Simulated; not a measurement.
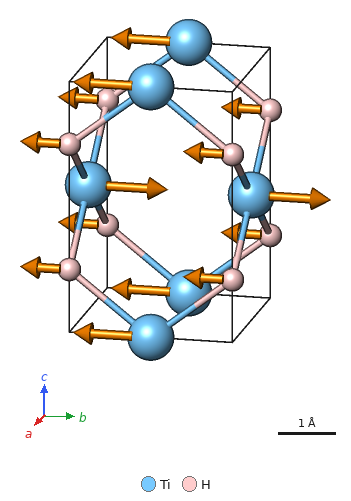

One vibrational mode of solid TiH at the zone centre. The orange arrows are the displacements of the atoms (eigenvector over the root of the mass), of arbitrary overall length and sign. A ball-and-stick model of the cell of the calculation, seen slightly off an axis.

Level of theory: DFT PBE, scalar-relativistic, plane waves, PAW.

Input
```yaml
crystal:
  lattice:
    - [2.9540152268, 0.0, 0.0]
    - [0.0, 2.9540152268, 0.0]
    - [0.0, 0.0, 4.5964331715]
  atoms:
    - { symbol: Ti, position: [0.5, 0.0, 0.5] }
    - { symbol: Ti, position: [0.0, 0.5, 0.0] }
    - { symbol: H, position: [0.0, 0.0, 0.25] }
    - { symbol: H, position: [0.0, 0.0, 0.75] }
basis:
  ecutwfc: 420
kpoints:
  mp_grid: { grid: [16, 16, 10] }
hamiltonian:
  xc: pbe
scf:
  occupations: { method: fermi_dirac, width: 0.15 }
output:
  eigenvalues: true
phonons:
  method: dfpt
  eigenvectors: true
```

Launched with:
```bash
dft run input.yaml --threads 1 --pin off --max-ram 2560MiB --backend cpu --events-out ev --progress --plain --runs-dir out
```

The frequencies depend somewhat on the k-mesh and the smearing.

Question: Describe the mode and give its frequency.

Answer: This is the E_u mode (doubly degenerate; one member of the set is drawn) at 189 cm⁻¹, the lowest optical level, infrared-active by symmetry. All motion is along b; it mainly bends the H–Ti bonds; the kinetic energy is shared as Ti 99 %, H 1 %. In this calculation the crystal has no gap, so free carriers would screen its infrared response.

The PBE phonon run behind this took 2 min of wall time on one thread of Intel Xeon Platinum 8488C (Sapphire Rapids), with a peak memory of 1.4 GiB. The host was shared, and the program was a development build.
